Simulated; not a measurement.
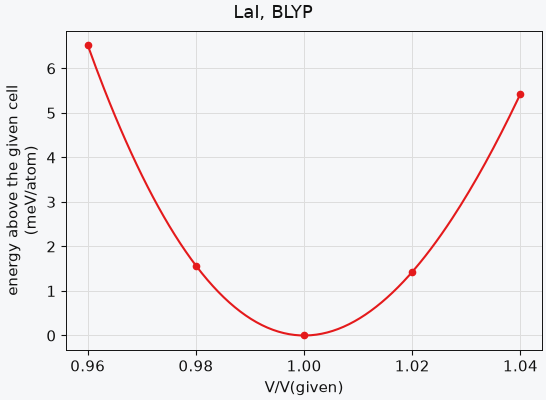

The plot gives the computed energy above the given cell against V/V(given) for LaI, space group P6_3/mmc (No. 194).

Starting cell:
```
La I
1.0
     4.07807    0.00000    0.00000
    -2.03903    3.53171    0.00000
     0.00000    0.00000   10.11987
La I
2 2
Direct
  0.00000 0.00000 0.00000
  0.00000 0.00000 0.50000
  0.33333 0.66667 0.25000
  0.66667 0.33333 0.75000
```

How it was computed, with an electronic-structure code: plane-wave density functional theory, PAW datasets, Gaussian smearing 0.05 eV: equation of state, the given zero-pressure cell scaled in volume with shape and atoms relaxed (as far as symmetry leaves them free). Level: BLYP, no spin polarisation. The state reached is without moments.

exact exchange fraction 0; fraction rule fixed; exchange screening 0 1/Å; wave cutoff 420 eV; k mesh 8×8×4.

V(given) is 36.44 Å³/atom.

From this curve and the settings, what does the calculation give for the pressure at the same points?

The pressure falls from 1.48 GPa at V/V(given) 0.96 to −1.15 GPa at 1.04, and changes sign near 1.00.

```tsv
V/V(given)	pressure (GPa)
0.96	1.48
0.98	0.70
1.00	0.00
1.02	-0.62
1.04	-1.15
```

Limits of the calculation: no spin-orbit coupling, which matters for these elements.

Cost: 5 of the runs behind this (BLYP fixed-volume relaxation; inputs of 4 atoms) took 4.3 to 6.8 s of wall time each (median 4.7 s), on 4 threads of Intel Xeon Platinum 8559C (Emerald Rapids). Launch command: `dft run input.yaml --threads 4 --pin off --max-ram 6144MiB --backend cpu --events-out ev --progress --plain --runs-dir out`. The hosts were shared with other jobs. The program was a development build.
